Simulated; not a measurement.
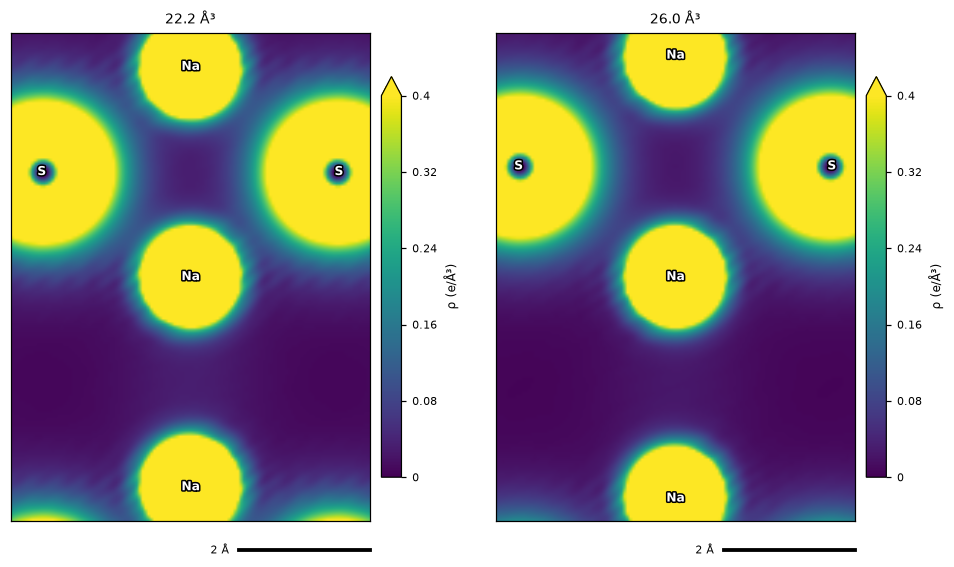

Na2S. The valence charge density (pseudo) of cells scaled evenly to different volumes (given per atom above each panel), on the (101̄) plane of each (indices in the axes of the cell below), at one length scale and on one colour scale.

The calculation used DFT PBE, scalar-relativistic, plane waves, PAW.

In a PAW calculation such maps are meaningful between the atoms, not at the nuclei.

The largest cell:

```xyz
3
Lattice="0.0000 3.3900 3.3900 3.3900 0.0000 3.3900 3.3900 3.3900 0.0000" Properties=species:S:1:pos:R:3 pbc="T T T"
Na    1.6950    1.6950    1.6950
Na    5.0850    5.0850    5.0850
S     0.0000    0.0000    0.0000
```

| volume (Å³/atom) | Na–S contact in the plane (Å) | ρ at its midpoint (e/Å³) | pressure (GPa) | gap on the mesh (eV) | 
| --- | --- | --- | --- | --- |
| 22.19 | 2.786 | 0.178 | 2.0 | 2.66 | 
| 22.90 | 2.815 | ? | ? | ? | 
| 25.97 | 2.936 | 0.140 | −2.2 | 2.15 | 

### Estimate the missing row, and compare with the calculation.

Over the known rows ln ρ falls by 1.60 per Å of Na–S distance (the line through the two), which gives 0.170 e/Å³ at 2.815 Å; the calculation gives 0.172 e/Å³. For the pressure, a straight line in volume between the neighbouring rows gives 1.2 GPa; the calculation gives 0.9, lower because pressure rises ever faster on compression. For the gap on the mesh, a straight line in volume between the neighbouring rows gives 2.56 eV; the calculation gives 2.55.

Cost: 3 timed runs behind this (PBE single point; inputs of 3 atoms) needed 2.4 to 3 s of wall time each, on one thread of Arm Neoverse V1. Launch command: `dft run input.yaml --threads 1 --pin off --max-ram 2560MiB --backend cpu --events-out ev --progress --plain --runs-dir out`. The hosts were shared, and the program was a development build.
